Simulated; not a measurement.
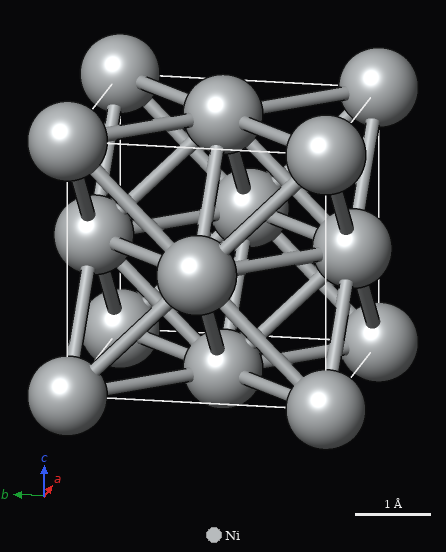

This is a crystal of Ni (set up in Fm-3m). The picture is a ball-and-stick view of the conventional cell (2 times the calculation's cell), seen from a free direction. Lengths and directions refer to the drawn axes.

These are results of an electronic-structure code, DFT PBE, scalar-relativistic, plane waves, PAW, not measurements. Set-up: plane-wave cutoff 420 eV; k-point mesh 20 × 20 × 14; occupations gaussian; smearing width 0.1 eV; collinear spin.

Change: Biaxial strain in the a–b plane, −3.0 %, is applied. The c axis and the atoms are relaxed.

Predict the response.

The volume changes by −2.8 %, with a = b 3.519 → 3.413 Å (−3.0 %), c 3.519 → 3.634 Å (+3.3 %). The atoms keep their places relative to the cell (all moves are under 0.005 Å). Among the bonded contacts that change: Ni–Ni 2.488 → 2.413 to 2.493 Å. The space group (tolerance 0.01 Å) goes from Fm-3m (No. 225) to I4/mmm (No. 139). Energy change: +18.9 meV per atom. Pressure: 0.0 GPa before, 6.5 GPa after. The principal stresses (compression positive) are 0.0 GPa along c and 9.8 GPa across it. The absolute magnetisation per cell goes from 1.47 to 1.45 μB (net moment 1.28 and 1.27 μB). Both are metals.

The changed structure in the same view:

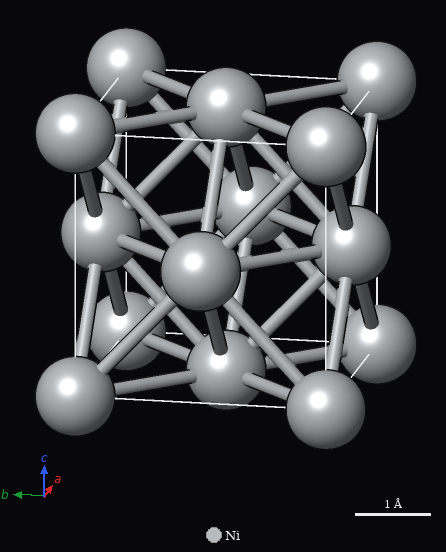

Wall time of the runs with 2 atoms in the input, where recorded: PBE single point, 33 s on one thread of Intel Xeon Platinum 8375C (Ice Lake); PBE cell relaxation, 3.4 min on one thread of Intel Xeon Platinum 8259CL (Skylake/Cascade Lake). Each time covers all that its run computed. The hosts were shared with other jobs. The program was a development build.
